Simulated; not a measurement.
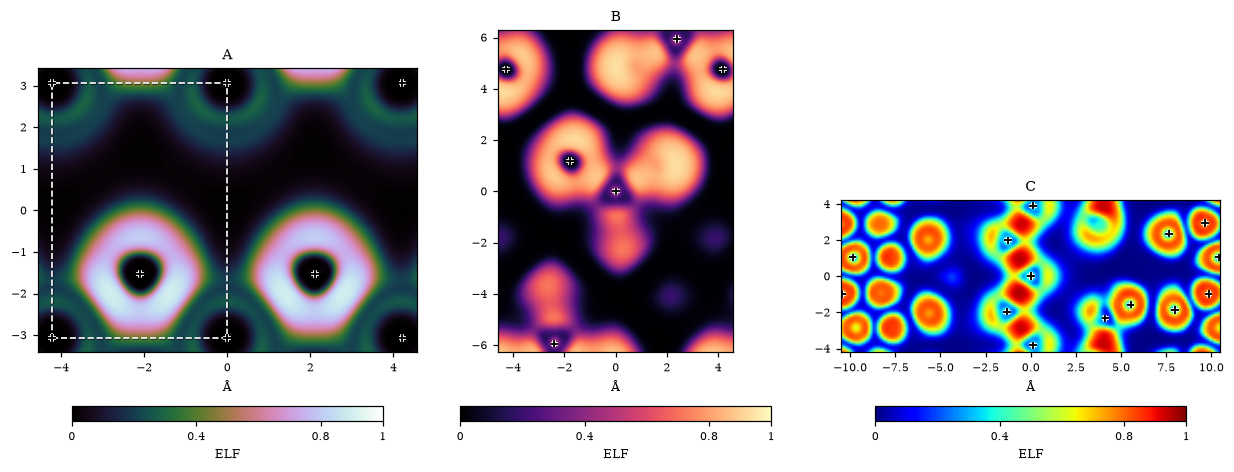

The electron localisation function of 3 systems, each on a plane through atoms (crosses mark nuclei in the plane).

These are results of DFT PBE, scalar-relativistic, plane waves, PAW, not measurements.

System 1: InP, the (100) plane of the conventional cell. Space group I-4m2; changed on purpose from its base cell (strain +0.0300 x Voigt [0, 0, 1, 0, 0, 0], atoms carried along).

```
In P
1.0
     2.98003    2.98003    0.00000
    -2.98003    2.98003    0.00000
     0.00000    0.00000    6.13887
In P
2 2
Direct
  0.00000 0.00000 0.00000
  0.50000 0.50000 0.50000
  0.00000 0.50000 0.25000
  0.50000 0.00000 0.75000
```

System 2: SiS2, the (111) plane of the conventional cell. Space group Ibam; a structure from a database of computed crystals, not necessarily the ambient phase; started from the database_72 prototype, which need not be the ambient phase.

```
Si S
1.0
     6.37112    0.00000    0.00000
     0.00000   11.10595    0.00000
     0.00000    0.00000    5.59243
Si S
4 8
Direct
  0.00000 0.00000 0.75000
  0.50000 0.50000 0.25000
  0.00000 0.00000 0.25000
  0.50000 0.50000 0.75000
  0.31857 0.39622 0.50000
  0.81857 0.89622 0.00000
  0.18143 0.10378 0.00000
  0.68143 0.60378 0.50000
  0.31857 0.60378 0.00000
  0.81857 0.10378 0.50000
  0.68143 0.39622 0.00000
  0.18143 0.89622 0.50000
```

System 3: Hf2Si3O4 (interface cell), the (110) plane of the calculation cell. 

```cif
data_structure
_symmetry_space_group_name_H-M 'P 1'
_symmetry_Int_Tables_number 1
_cell_length_a 5.4701
_cell_length_b 5.4701
_cell_length_c 20.2935
_cell_angle_alpha 90.000
_cell_angle_beta 90.000
_cell_angle_gamma 90.000
_cell_volume 607.22
loop_
_atom_site_label
_atom_site_type_symbol
_atom_site_fract_x
_atom_site_fract_y
_atom_site_fract_z
_atom_site_occupancy
Si1 Si 0.18389 0.11349 0.03213 1
Si2 Si 0.49079 0.80107 0.03521 1
Si3 Si 0.34497 0.44671 0.09426 1
Si4 Si 0.83912 0.95891 0.09245 1
Si5 Si 0.60766 0.21124 0.16360 1
Si6 Si 0.07414 0.68911 0.15725 1
Si7 Si 0.85566 0.45071 0.23470 1
Si8 Si 0.33708 0.93820 0.22217 1
Si9 Si 0.12265 0.19829 0.29644 1
Si10 Si 0.60151 0.72532 0.29542 1
Si11 Si 0.49576 0.34667 0.33997 1
Si12 Si 0.80435 0.02240 0.36079 1
O1 O 0.87984 0.89938 0.42947 1
O2 O 0.89053 0.39152 0.46973 1
O3 O 0.37325 0.87577 0.47366 1
Hf1 Hf 0.65276 0.64525 0.50313 1
Hf2 Hf 0.11608 0.11158 0.50461 1
O4 O 0.82966 0.92848 0.55078 1
O5 O 0.38031 0.38443 0.53341 1
O6 O 0.73590 0.53062 0.60534 1
O7 O 0.20782 0.04442 0.60857 1
Hf3 Hf 0.94300 0.81202 0.64206 1
Hf4 Hf 0.45511 0.30955 0.63314 1
O8 O 0.65861 0.02187 0.67817 1
O9 O 0.19990 0.54563 0.67133 1
O10 O 0.54879 0.39914 0.74158 1
O11 O 0.01664 0.87515 0.74637 1
Hf5 Hf 0.26402 0.60500 0.77183 1
Hf6 Hf 0.74235 0.10499 0.77550 1
O12 O 0.47019 0.88648 0.81675 1
O13 O 0.00392 0.36765 0.80462 1
O14 O 0.39155 0.46823 0.87602 1
O15 O 0.85868 0.00664 0.87957 1
Hf7 Hf 0.62278 0.73547 0.90707 1
Hf8 Hf 0.08744 0.28206 0.90405 1
O16 O 0.87986 0.52542 0.94046 1
```

**Which map belongs to which system?**

Panel A is system 1, InP: the plane holds In and P. In–P (2.61 Å): the ELF peaks at about 0.90 in the valence shell of P, 0.9 Å from its nucleus, and is about 0.55 at the midpoint. Panel B is system 2, SiS2: the plane holds Si and S. Si–S (2.15 Å): the ELF peaks at about 0.90 between the atoms: a covalent bond. Panel C is system 3, Hf2Si3O4: the plane holds Si, O and Hf. Si–O (1.60 Å): the ELF peaks at about 0.85 between the atoms.

Wall time of the runs: PBE single point (2 atoms), 4.7 s on one thread; PBE cell relaxation (2 runs, 6 to 36 atoms), 64 s to 13 min each on 1 to 8 threads. They ran on Intel Xeon 6975P-C (Granite Rapids). Launch command of the longest: `dft run input.yaml --threads 8 --pin off --max-ram 20480MiB --backend cpu --events-out ev --progress --plain --runs-dir out`. This isn't a like-for-like benchmark. The hosts were shared, so the times are rough. The program was a development build.
